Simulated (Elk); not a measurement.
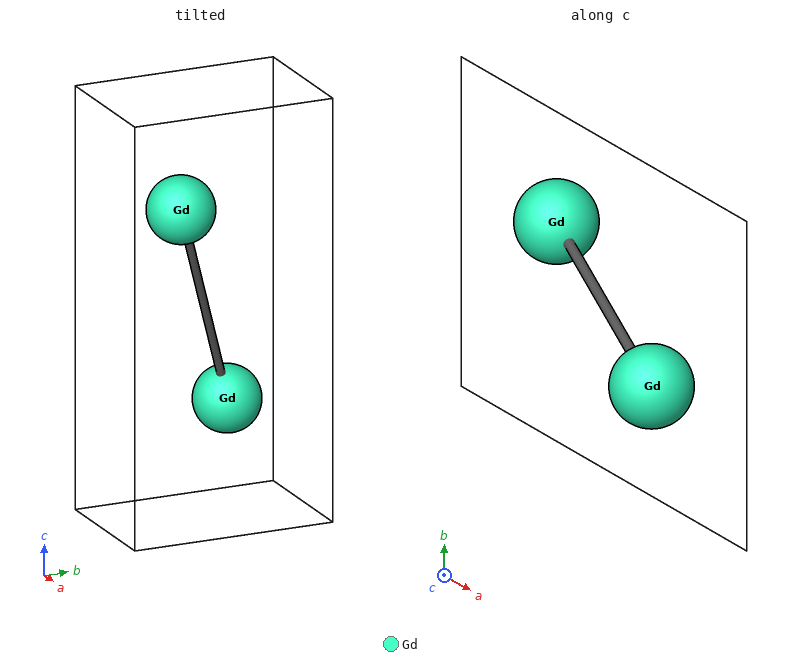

Crystal structure, ball-and-stick style, seen slightly off an axis and along the c axis. The lines enclose the conventional unit cell; boundary atoms appear with their images. Cell: a = 3.587 Å, b = 3.587 Å, c = 5.704 Å, α = 90.00°, β = 90.00°, γ = 120.00°.

Summary of the structure:

The element is gadolinium. The symmetry is that of P6_3/mmc (No. 194), on a primitive hexagonal lattice. Type of structure: hexagonal close-packed (Mg type). The cell holds two atoms. The neighbours of Gd are twelve Gd in an anticuboctahedral arrangement at about 3.5 to 3.6 Å. The bonds build a three-dimensional framework.

It goes back to a measured structure from the Crystallography Open Database. The cell was then strained or its atoms displaced on purpose. A calculation with Elk used it as input.

The Elk run behind this (2 atoms in its input) took 6.3 min (wall time) on one thread (processor not recorded).
